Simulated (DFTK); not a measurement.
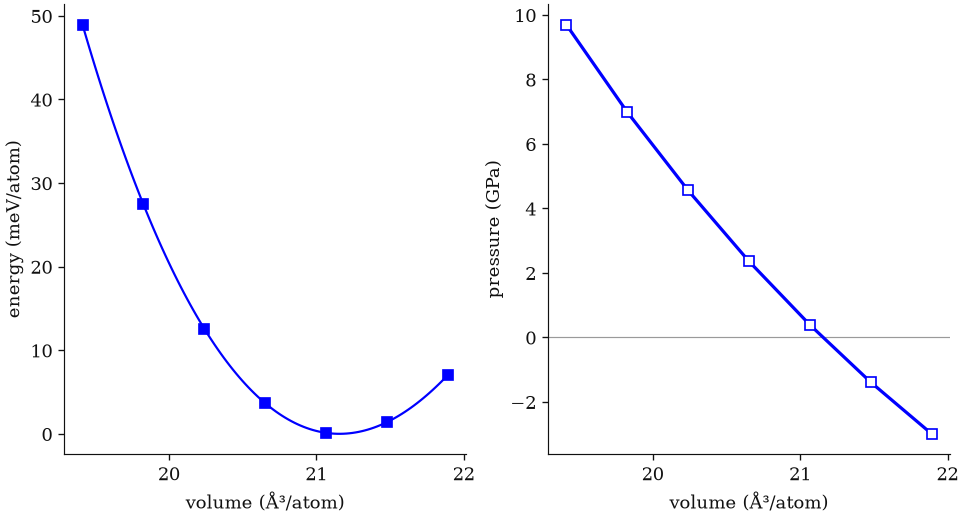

The figure shows the energy and pressure against volume for YS, space group Fm-3m (No. 225).

Cell as given: a = 3.880 Å, b = 3.880 Å, c = 3.880 Å, α = 60.00°, β = 60.00°, γ = 60.00°; 2 atoms.

Method: plane-wave DFT, no spin polarisation; energies at scaled volumes of the given cell, shape and fractions fixed, counted from the fit's minimum, third-order Birch-Murnaghan fit (DFTK 0.8.2). Level: PBE.

k mesh 8×8×8; occupations Fermi–Dirac; smearing width 0.05 eV; potentials dojo.nc.sr.pbe.v0_4_1.standard; wave cutoff 979.6 eV.

**How stiff is the solid, and where is its volume at rest?**

A third-order Birch–Murnaghan fit gives V0 = 21.16 Å³/atom, B0 = 93.7 GPa and B′ = 4.3.

**What does the pressure do across the range?**

It falls from 9.70 GPa at volume 19.41 Å³/atom to −2.99 GPa at 21.89 Å³/atom, and changes sign near 21.16 Å³/atom.

Run time: the PBE equation of state behind this (2 atoms in its input) needed 11 min (wall time) on one thread of Intel Xeon Platinum 8488C (Sapphire Rapids). Launch command: `julia --threads=1 run.jl`. The host was shared with other jobs, which can slow a run.
